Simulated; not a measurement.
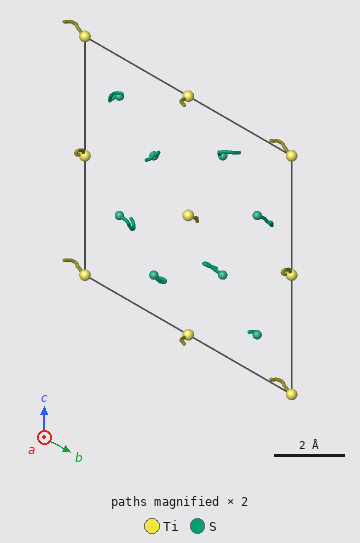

Molecular dynamics of a 12-atom cell of TiS2 (built on the measured structure type), 60 fs long. Dots mark each atom's position at evenly spaced times, in the colour of its element; spheres stand at the starting positions. The excursions are magnified 2 times. Seen along the a axis in the reduced simulation cell.

All numbers below come from DFT, r2SCAN, plane waves, PAW. Run with plane-wave cutoff 500 eV; k-point mesh 3 × 3 × 3; Fermi-Dirac smearing 0.146 eV; Langevin thermostat (NVT); set temperature 1700 K; time step 1.5 fs.

Question: How do the atoms move?

Answer: Root-mean-square distances from the starting positions over the second half, with the common drift of all atoms taken out: Ti 0.28 Å, S 0.23 Å. The run lasts only 60 fs, too short to tell vibration from diffusion. The mean temperature in the second half is 1012 K (standard deviation 157 K). That is still far from the set 1700 K: the thermostat hasn't settled it within this run. The potential energy in the second half lies on average 133 meV per atom above the first frame.

Limits of the set-up: without a dispersion correction the spacing of layers or molecules that only dispersion holds together is unreliable.

The r2SCAN dynamics run behind this (12 atoms in its input) needed 4 min of wall time on 4 threads of Intel Xeon 6975P-C (Granite Rapids), with a peak memory of 1.3 GiB. Command: `dft run input.yaml --threads 4 --pin off --max-ram 3686MiB --backend cpu --events-out ev --progress --plain --runs-dir out`. The host was shared with other jobs. The program was a development build.
